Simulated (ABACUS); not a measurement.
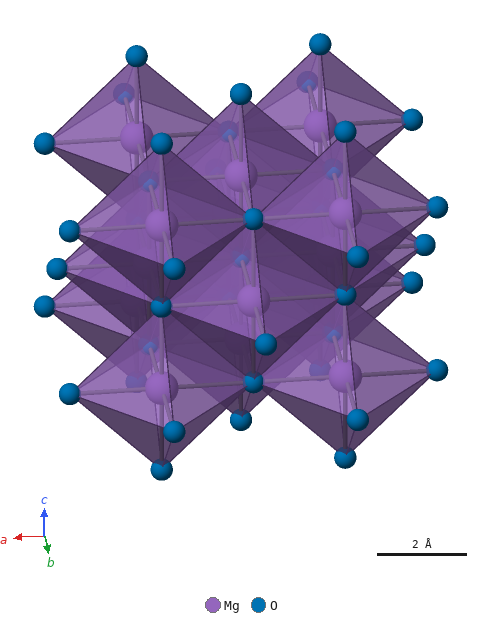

Fig. 1: The structure (polyhedral view of the cell 4 times as large as that of the calculation, set on its symmetry axes, seen at an oblique angle; polyhedra are completed across the faces of the cell).

# Band-structure run, with input and output: MgO

MgO (Fm-3m, 2 atoms in the cell), computed with Kohn-Sham DFT of a periodic cell, TASK, SG15 ONCV 1.2 PBE, no spin polarisation (ABACUS 3.10.1).

The structure derives from a Materials Project entry. It belongs to a series of runs on one base structure; here: bands on the converged density.

## Input file
```
INPUT_PARAMETERS
suffix              MgO
calculation         nscf
basis_type          pw
pseudo_dir          ./
symmetry            -1
dft_functional      MGGA_X_TASK+LDA_C_PW
ecutwfc             97.0
pseudo_rcut         7
nspin               1
nbands              18
ks_solver           dav
smearing_method     fd
smearing_sigma      0.00367493
scf_thr             1e-08
scf_nmax            100
mixing_type         broyden
mixing_beta         0.7
mixing_tau          1
init_chg            file
pw_diag_thr         1e-07
out_band            1
kpar                4
```

## File STRU
```
ATOMIC_SPECIES
Mg 24.3050 Mg_ONCV_PBE-1.2.upf
O 15.9990 O_ONCV_PBE-1.2.upf

LATTICE_CONSTANT
1.8897261246

LATTICE_VECTORS
0.0000000000 2.0970013927 2.0970013927
2.0970013927 0.0000000000 2.0970013927
2.0970013927 2.0970013927 0.0000000000

ATOMIC_POSITIONS
Cartesian

Mg
0.0
1
0.0000000000 0.0000000000 0.0000000000 1 1 1

O
0.0
1
2.0970013927 2.0970013927 2.0970013927 1 1 1
```

## File KPT
```
K_POINTS
12
Line
0.00000000 0.00000000 0.00000000 10 // G
0.50000000 0.00000000 0.50000000 10 // X
0.50000000 0.25000000 0.75000000 10 // W
0.37500000 0.37500000 0.75000000 10 // K
0.00000000 0.00000000 0.00000000 10 // G
0.50000000 0.50000000 0.50000000 10 // L
0.62500000 0.25000000 0.62500000 10 // U
0.50000000 0.25000000 0.75000000 10 // W
0.50000000 0.50000000 0.50000000 10 // L
0.37500000 0.37500000 0.75000000 1 // K
0.62500000 0.25000000 0.62500000 10 // U
0.50000000 0.00000000 0.50000000 1 // X
```

Hardware: 4 threads of Intel Xeon @ 2.50GHz (Skylake/Cascade Lake), 12 GiB of memory available, shared host.

Launched with:
```bash
OMP_NUM_THREADS=1 mpirun -np 4 abacus > log
```

## The program's output
```
ABACUS v3.10.1

               Atomic-orbital Based Ab-initio Computation at UStc

 ------------------------------------------------------------------------------------

 READING GENERAL INFORMATION
                           global_out_dir = OUT.MgO/
                           global_in_card = INPUT
                               pseudo_dir = ./
                              orbital_dir =
                                    DSIZE = 4
                                    GSIZE = 1

 READING UNITCELL INFORMATION
                                    ntype = 2
                  lattice constant (Bohr) = 1.88973
              lattice constant (Angstrom) = 1

 READING ATOM TYPE 1
                               atom label = Mg
                      L=0, number of zeta = 1
                      L=1, number of zeta = 1
                      L=2, number of zeta = 1
             number of atom for this type = 1

 READING ATOM TYPE 2
                               atom label = O
                      L=0, number of zeta = 1
                      L=1, number of zeta = 1
                      L=2, number of zeta = 1
             number of atom for this type = 1

                        TOTAL ATOM NUMBER = 2
CARTESIAN COORDINATES ( UNIT =       1.889726124600 Bohr ).
    atom                   x                   y                   z     mag                  vx                  vy                  vz
tauc_Mg1            0.0000000000        0.0000000000        0.0000000000  0.0000        0.0000000000        0.0000000000        0.0000000000
tauc_O1            2.0970013927        2.0970013927        2.0970013927  0.0000        0.0000000000        0.0000000000        0.0000000000

                          Volume (Bohr^3) = 124.458
                             Volume (A^3) = 18.4427

 Lattice vectors: (Cartesian coordinate: in unit of a_0)
                   +0              +2.097              +2.097
               +2.097                  +0              +2.097
               +2.097              +2.097                  +0
 Reciprocal vectors: (Cartesian coordinate: in unit of 2 pi/a_0)
            -0.238436           +0.238436           +0.238436
            +0.238436           -0.238436           +0.238436
            +0.238436           +0.238436           -0.238436
 The esolver type has been set to : ksdft_pw

                PAO radial cut off (Bohr) = 7

 Read in pseudopotential file is Mg_ONCV_PBE-1.2.upf
                     pseudopotential type = NC
          exchange-correlation functional = PBE
                 nonlocal core correction = 0
                        valence electrons = 10
                                     lmax = 1
                           number of zeta = 0
                     number of projectors = 4
                           L of projector = 0
                           L of projector = 0
                           L of projector = 1
                           L of projector = 1
 XC functional updated to : MGGA_X_TASK+LDA_C_PW
          exchange-correlation functional = MGGA_X_TASK+LDA_C_PW
                PAO radial cut off (Bohr) = 7

 Read in pseudopotential file is O_ONCV_PBE-1.2.upf
                     pseudopotential type = NC
          exchange-correlation functional = PBE
                 nonlocal core correction = 0
                        valence electrons = 6
                                     lmax = 1
                           number of zeta = 0
                     number of projectors = 4
                           L of projector = 0
                           L of projector = 0
                           L of projector = 1
                           L of projector = 1
 XC functional updated to : MGGA_X_TASK+LDA_C_PW
          exchange-correlation functional = MGGA_X_TASK+LDA_C_PW
     initial pseudo atomic orbital number = 0

 SETUP THE ELECTRONS NUMBER
            electron number of element Mg = 10
      total electron number of element Mg = 10
             electron number of element O = 6
       total electron number of element O = 6
            AUTOSET number of electrons:  = 16
                           occupied bands = 8
                                   NBANDS = 18
                                   NLOCAL = 18

%%%%%%%%%%%%%%%%%%%%%%%%%%%%%%%%%%%%%%%%%%%%%%%%%%%%%%%%%%%%%%%%%%%%%%%%%%%%%%%%%%%%%%%%%%%%%%%%%%%%%%%%%%
 Warning: the number of valence electrons in pseudopotential > 2 for Mg: [Ne] 3s2
 Pseudopotentials with additional electrons can yield (more) accurate outcomes, but may be less efficient.
 If you're confident that your chosen pseudopotential is appropriate, you can safely ignore this warning.
%%%%%%%%%%%%%%%%%%%%%%%%%%%%%%%%%%%%%%%%%%%%%%%%%%%%%%%%%%%%%%%%%%%%%%%%%%%%%%%%%%%%%%%%%%%%%%%%%%%%%%%%%%

 SETUP THE PLANE WAVE BASIS
 energy cutoff for charge/potential (unit:Ry) = 388
            fft grid for charge/potential = [ 36, 36, 36 ]
                        fft grid division = [ 1, 1, 1 ]
        big fft grid for charge/potential = [ 36, 36, 36 ]
                                     nbxx = 46656
                                     nrxx = 46656

 SETUP PLANE WAVES FOR CHARGE/POTENTIAL
                    number of plane waves = 16145
                         number of sticks = 847

 PARALLEL PW FOR CHARGE/POTENTIAL
     PROC   COLUMNS(POT)             PW
        1            847          16145
 --------------- sum -------------------
        1            847          16145
                            number of |g| = 208
                                  max |g| = 35.0206
                                  min |g| = 0

----------- Double Check Mixing Parameters Begin ------------
mixing_type: broyden
mixing_beta: 0.7
mixing_gg0: 1
mixing_gg0_min: 0.1
mixing_ndim: 8
----------- Double Check Mixing Parameters End ------------

 SETUP K-POINTS
                                    nspin = 1
                                   nkstot = 102
K-POINTS DIRECT COORDINATES
 KPOINTS    DIRECT_X    DIRECT_Y    DIRECT_Z  WEIGHT
       1  0.00000000  0.00000000  0.00000000  1.0000
       2  0.05000000  0.00000000  0.05000000  1.0000
       3  0.10000000  0.00000000  0.10000000  1.0000
       4  0.15000000  0.00000000  0.15000000  1.0000
       5  0.20000000  0.00000000  0.20000000  1.0000
       6  0.25000000  0.00000000  0.25000000  1.0000
       7  0.30000000  0.00000000  0.30000000  1.0000
       8  0.35000000  0.00000000  0.35000000  1.0000
       9  0.40000000  0.00000000  0.40000000  1.0000
      10  0.45000000  0.00000000  0.45000000  1.0000
      11  0.50000000  0.00000000  0.50000000  1.0000
      12  0.50000000  0.02500000  0.52500000  1.0000
      13  0.50000000  0.05000000  0.55000000  1.0000
      14  0.50000000  0.07500000  0.57500000  1.0000
      15  0.50000000  0.10000000  0.60000000  1.0000
      16  0.50000000  0.12500000  0.62500000  1.0000
      17  0.50000000  0.15000000  0.65000000  1.0000
      18  0.50000000  0.17500000  0.67500000  1.0000
      19  0.50000000  0.20000000  0.70000000  1.0000
      20  0.50000000  0.22500000  0.72500000  1.0000
      21  0.50000000  0.25000000  0.75000000  1.0000
      22  0.48750000  0.26250000  0.75000000  1.0000
      23  0.47500000  0.27500000  0.75000000  1.0000
      24  0.46250000  0.28750000  0.75000000  1.0000
      25  0.45000000  0.30000000  0.75000000  1.0000
      26  0.43750000  0.31250000  0.75000000  1.0000
      27  0.42500000  0.32500000  0.75000000  1.0000
      28  0.41250000  0.33750000  0.75000000  1.0000
      29  0.40000000  0.35000000  0.75000000  1.0000
      30  0.38750000  0.36250000  0.75000000  1.0000
[... 72 further k points ...]

           k-point number in this process = 26
       minimum distributed K point number = 25

[... K-POINTS CARTESIAN COORDINATES: 26 rows ...]

[... K-POINTS DIRECT COORDINATES: 26 rows ...]

 SETUP PLANE WAVES FOR WAVE FUNCTIONS
     energy cutoff for wavefunc (unit:Ry) = 97
              fft grid for wave functions = [ 36, 36, 36 ]
                    number of plane waves = 2637
                         number of sticks = 253

 PARALLEL PW FOR WAVE FUNCTIONS
     PROC   COLUMNS(POT)             PW
        1            253           2637
 --------------- sum -------------------
        1            253           2637

 SETUP NONLOCAL PSEUDOPOTENTIALS IN PLANE WAVE BASIS
 Mg non-local projectors:
 projector 1 L=0
 projector 2 L=0
 projector 3 L=1
 projector 4 L=1
 O non-local projectors:
 projector 1 L=0
 projector 2 L=0
 projector 3 L=1
 projector 4 L=1
      TOTAL NUMBER OF NONLOCAL PROJECTORS = 16

 Init Non-Local PseudoPotential table :
 Init Non-Local-Pseudopotential done.

                                     npwx = 2044

 -------------------------------------------
 NONSELF-CONSISTENT
 -------------------------------------------
                                 init_chg = file
 try to read charge from file
 Read in the charge density: OUT.MgO//MgO-CHARGE-DENSITY.restart
 try to read kinetic energy density from file
 Read in the kinetic energy density: OUT.MgO//MgO-TAU-DENSITY.restart

 PW ALGORITHM --------------- ION=   1  ELEC=   1--------------------------------
 k(1/102) Iter steps (avg)=13 threshold=1e-07
 k(2/102) Iter steps (avg)=13 threshold=1e-07
 k(3/102) Iter steps (avg)=13 threshold=1e-07
 k(4/102) Iter steps (avg)=14 threshold=1e-07
 k(5/102) Iter steps (avg)=15 threshold=1e-07
 k(6/102) Iter steps (avg)=16 threshold=1e-07
 k(7/102) Iter steps (avg)=17 threshold=1e-07
 k(8/102) Iter steps (avg)=22 threshold=1e-07
 k(9/102) Iter steps (avg)=19 threshold=1e-07
 k(10/102) Iter steps (avg)=21 threshold=1e-07
 k(11/102) Iter steps (avg)=22 threshold=1e-07
 k(12/102) Iter steps (avg)=29 threshold=1e-07
 k(13/102) Iter steps (avg)=23 threshold=1e-07
 k(14/102) Iter steps (avg)=22 threshold=1e-07
 k(15/102) Iter steps (avg)=21 threshold=1e-07
 k(16/102) Iter steps (avg)=18 threshold=1e-07
 k(17/102) Iter steps (avg)=19 threshold=1e-07
 k(18/102) Iter steps (avg)=19 threshold=1e-07
 k(19/102) Iter steps (avg)=18 threshold=1e-07
 k(20/102) Iter steps (avg)=17 threshold=1e-07
 k(21/102) Iter steps (avg)=17 threshold=1e-07
 k(22/102) Iter steps (avg)=16 threshold=1e-07
 k(23/102) Iter steps (avg)=17 threshold=1e-07
 k(24/102) Iter steps (avg)=17 threshold=1e-07
 k(25/102) Iter steps (avg)=15 threshold=1e-07
 k(26/102) Iter steps (avg)=19 threshold=1e-07
[... levels at 26 k points of this process ...]

 Density error is 0.00000000000
                          Error Threshold = 1.00000000000e-07
----------------------------------------------------------
     Energy           Rydberg                 eV
----------------------------------------------------------
 E_KohnSham     -139.2809456316      -1895.0144834176
 E_KS(sigma->0) -139.2809456316      -1895.0144834176
 E_Harris       -139.2809456316      -1895.0144834176
 E_band         -21.3882968071       -291.0027070912
 E_one_elec     -54.8583236184       -746.3857839386
 E_Hartree      30.3699803774        413.2047812815
 E_xc           -19.6178366995       -266.9143615474
 E_Ewald        -95.1747656910       -1294.9191192131
 E_entropy(-TS) 0.0000000000         0.0000000000
 E_descf        0.0000000000         0.0000000000
 E_exx          0.0000000000         0.0000000000
 E_Fermi        1.2010741100         16.3414516163
----------------------------------------------------------

 charge density convergence is achieved
 final etot is -1895.0144834 eV
 EFERMI = 16.341451616 eV

 STATE ENERGY(eV) AND OCCUPATIONS    NSPIN == 1
 1/26 kpoint (Cartesian) = 0.0000 0.0000 0.0000 (1989 pws)
       1       -69.1182      0.0196078
       2       -31.7843      0.0196078
       3       -31.7843      0.0196078
       4       -31.7843      0.0196078
       5       -9.98112      0.0196078
       6        11.4468      0.0196078
       7        11.4468      0.0196078
       8        11.4468      0.0196078
       9        19.8405    7.94032e-33
      10        31.7884        0.00000
      11        31.7884        0.00000
      12        31.7884        0.00000
      13        36.7873        0.00000
      14        38.8143        0.00000
      15        38.8143        0.00000
      16        47.2671        0.00000
      17        47.2671        0.00000
      18        47.2671        0.00000

 2/26 kpoint (Cartesian) = 0.0000 0.023844 0.0000 (2025 pws)
       1       -69.1180      0.0196078
       2       -31.7869      0.0196078
       3       -31.7851      0.0196078
       4       -31.7851      0.0196078
       5       -9.94117      0.0196078
       6        11.2476      0.0196078
       7        11.4029      0.0196078
       8        11.4029      0.0196078
       9        20.0800    6.60203e-35
      10        31.1822        0.00000
      11        31.9443        0.00000
      12        31.9443        0.00000
      13        37.5921        0.00000
      14        38.5761        0.00000
      15        38.9037        0.00000
      16        47.2587        0.00000
      17        47.3391        0.00000
      18        47.3391        0.00000

 3/26 kpoint (Cartesian) = 0.0000 0.047687 0.0000 (2017 pws)
       1       -69.1170      0.0196078
       2       -31.7945      0.0196078
       3       -31.7876      0.0196078
       4       -31.7876      0.0196078
       5       -9.82544      0.0196078
       6        10.7250      0.0196078
       7        11.2786      0.0196078
       8        11.2786      0.0196078
       9        20.7263    1.60826e-40
      10        29.9586        0.00000
      11        32.3981        0.00000
      12        32.3981        0.00000
      13        37.8674        0.00000
      14        39.1710        0.00000
      15        39.4122        0.00000
      16        47.3213        0.00000
      17        47.5621        0.00000
      18        47.5621        0.00000

 4/26 kpoint (Cartesian) = 0.0000 0.071531 0.0000 (2009 pws)
       1       -69.1153      0.0196078
       2       -31.8059      0.0196078
       3       -31.7915      0.0196078
       4       -31.7915      0.0196078
       5       -9.64589      0.0196078
       6        10.0312      0.0196078
       7        11.0927      0.0196078
       8        11.0927      0.0196078
       9        21.6348    2.06499e-48
      10        28.6667        0.00000
      11        33.1102        0.00000
      12        33.1102        0.00000
      13        36.7616        0.00000
      14        39.6121        0.00000
      15        41.6975        0.00000
      16        47.4928        0.00000
      17        47.9419        0.00000
      18        47.9419        0.00000

 5/26 kpoint (Cartesian) = 0.0000 0.095374 0.0000 (2001 pws)
       1       -69.1132      0.0196078
       2       -31.8195      0.0196078
       3       -31.7964      0.0196078
       4       -31.7964      0.0196078
       5       -9.42130      0.0196078
       6        9.29942      0.0196078
       7        10.8708      0.0196078
       8        10.8708      0.0196078
       9        22.6789    1.76277e-57
      10        27.4759        0.00000
      11        34.0196        0.00000
      12        34.0196        0.00000
      13        35.4164        0.00000
      14        40.2190        0.00000
      15        44.2778        0.00000
      16        47.5057        0.00000
      17        48.4821        0.00000
      18        48.4821        0.00000

 6/26 kpoint (Cartesian) = 0.0000 0.11922 0.0000 (2020 pws)
       1       -69.1111      0.0196078
       2       -31.8338      0.0196078
       3       -31.8018      0.0196078
       4       -31.8018      0.0196078
       5       -9.17513      0.0196078
       6        8.61874      0.0196078
       7        10.6390      0.0196078
       8        10.6390      0.0196078
       9        23.7675    6.16821e-67
      10        26.4400        0.00000
      11        34.0137        0.00000
      12        35.0497        0.00000
      13        35.0497        0.00000
      14        40.9770        0.00000
      15        46.9602        0.00000
      16        47.0983        0.00000
      17        49.1609        0.00000
      18        49.1609        0.00000

[... levels at 20 further k points ...]

 --------------------------------------------
 !FINAL_ETOT_IS -1895.014483417562 eV
 --------------------------------------------

 Output bands in file: OUT.MgO/BANDS_1.dat
```

## Standard output
```
ABACUS v3.10.1

               Atomic-orbital Based Ab-initio Computation at UStc

 dft_functional readin is: MGGA_X_TASK+LDA_C_PW
 dft_functional in pseudopot file is: PBE
 Please make sure this is what you need
 dft_functional readin is: MGGA_X_TASK+LDA_C_PW
 dft_functional in pseudopot file is: PBE
 Please make sure this is what you need

%%%%%%%%%%%%%%%%%%%%%%%%%%%%%%%%%%%%%%%%%%%%%%%%%%%%%%%%%%%%%%%%%%%%%%%%%%%%%%%%%%%%%%%%%%%%%%%%%%%%%%%%%
 Warning: the number of valence electrons in pseudopotential > 2 for Mg: [Ne] 3s2
 Pseudopotentials with additional electrons can yield (more) accurate outcomes, but may be less efficient.
 If you're confident that your chosen pseudopotential is appropriate, you can safely ignore this warning.
%%%%%%%%%%%%%%%%%%%%%%%%%%%%%%%%%%%%%%%%%%%%%%%%%%%%%%%%%%%%%%%%%%%%%%%%%%%%%%%%%%%%%%%%%%%%%%%%%%%%%%%%%

 UNIFORM GRID DIM        : 36 * 36 * 36
 UNIFORM GRID DIM(BIG)   : 36 * 36 * 36
func,idMGGA_X_TASK 707
func,idLDA_C_PW 12
 ---------------------------------------------------------
 ---------------------------------------------------------
 SPIN    KPOINTS         PROCESSORS  THREADS
 1       102             4           4
 ---------------------------------------------------------
 Use plane wave basis
 ---------------------------------------------------------
 ELEMENT NATOM       XC
 Mg      1
 O       1
 ---------------------------------------------------------
 Initial plane wave basis and FFT box
 ---------------------------------------------------------
 -------------------------------------------
 NONSELF-CONSISTENT :
 -------------------------------------------
 START CHARGE      : file
 ITER       ETOT/eV          EDIFF/eV         DRHO         DKIN     TIME/s
 DA1     -1.89501448e+03   0.00000000e+00   0.0000e+00   0.0000e+00  53.31
```

## Summary

| quantity | value |
| --- | --- |
| outcome | converged |
| space group (tolerance 0.01 Å) | Fm-3m (225) |
| electrons treated | 16 |
| Fermi energy of the self-consistent step | 15.801 eV |
| gap on the band path | 8.39 eV |
| wall time | 54 s (CPU time 3.6 min) |
| peak memory | 0.36 GiB |
